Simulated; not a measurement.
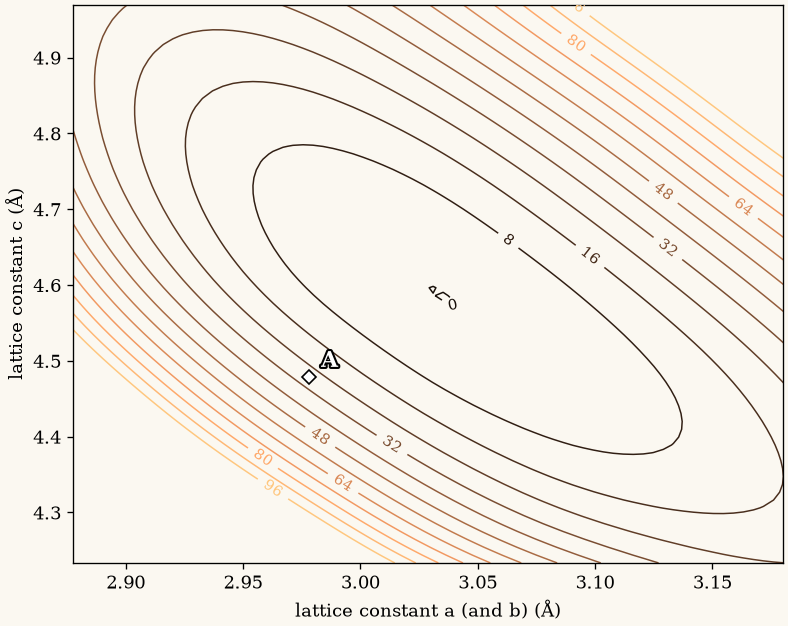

CdAu (P-6m2, No. 187; 2 atoms in the cell). The energy is mapped over the lattice constants a and c of the conventional cell. The first coordinate is: lattice constant a (and b); the second: lattice constant c. Nothing is relaxed (symmetry fixes all fractional coordinates). The grid has 7 × 7 points. All energies are given in meV/atom relative to the lowest grid point. Computed with an electronic-structure code, DFT PBEsol, scalar-relativistic, plane waves, PAW. Settings: cutoff 420 eV, k-mesh 18×18×10 in the order of the run's cell vectors, gaussian smearing 0.15 eV, no spin polarisation.

In the figure: contour lines labelled in meV/atom (none above 96), the point A. Between grid points the surface is interpolated.

> Is A at rest? If not, where is it pushed?

A, at lattice constant a (and b) = 2.978 Å, lattice constant c = 4.479 Å, is not a stationary point. The computed force is 550 meV/atom for each Å towards larger values of lattice constant a (and b) and 250 meV/atom for each Å towards larger values of lattice constant c.

Time and hardware: the run behind this (2 atoms in its input) took 5.8 min of wall time on one thread of Intel Xeon Gold 6455B (Sapphire Rapids). Launch command: `dft run input.yaml --threads 1 --pin off --max-ram 2048MiB --backend cpu --events-out ev --progress --plain --runs-dir out`. The host was shared with other jobs. The program was a development build.
